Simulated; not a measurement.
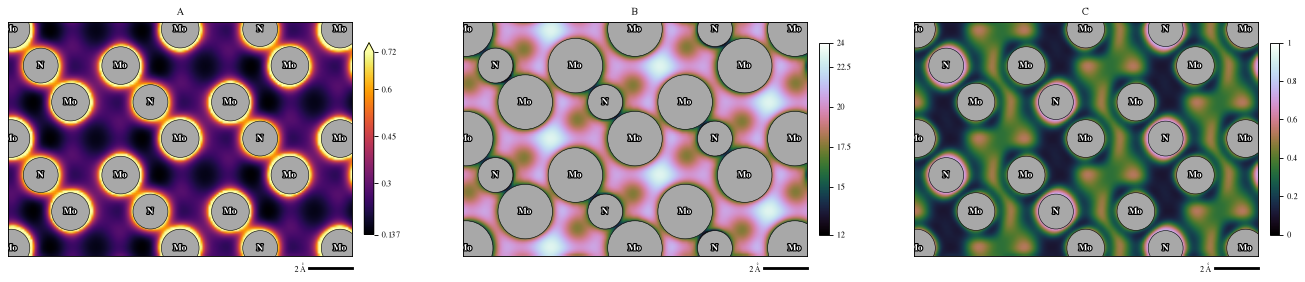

Mo₂N: 3 fields on the (110) plane of the conventional cell, with unlabelled colour scales. Grey discs cover the atomic cores.

Space group R-3m; a cell that goes back to a database of computed crystals (as listed there, or changed since), not necessarily the ambient phase; not relaxed (largest force 0.6 eV/Å); computed pressure about −28 GPa in this cell.

All numbers below come from Kohn-Sham DFT of a periodic cell, LDA, built-in PAW.

**Which field does each panel show? The fields are: electron localisation function, electrostatic potential energy of an electron and valence pseudo-density.**

Panel A: valence pseudo-density. Panel B: electrostatic potential energy of an electron (low next to the atoms, rising into the space between them). Panel C: electron localisation function. From the grid: Mo–N (2.19 Å): ρ is about 0.59 e/Å³ halfway; the ELF peaks at about 0.80 in the valence shell of N, 0.7 Å from its nucleus, and is about 0.20 at the midpoint.

Timing: the LDA single point behind this (3 atoms in its input) took 11 s on 2 threads of Intel Xeon at 2.5 GHz (Skylake/Cascade Lake), with a peak memory of 0.4 GiB. The host was shared, so the time is rough. The program was a development build.
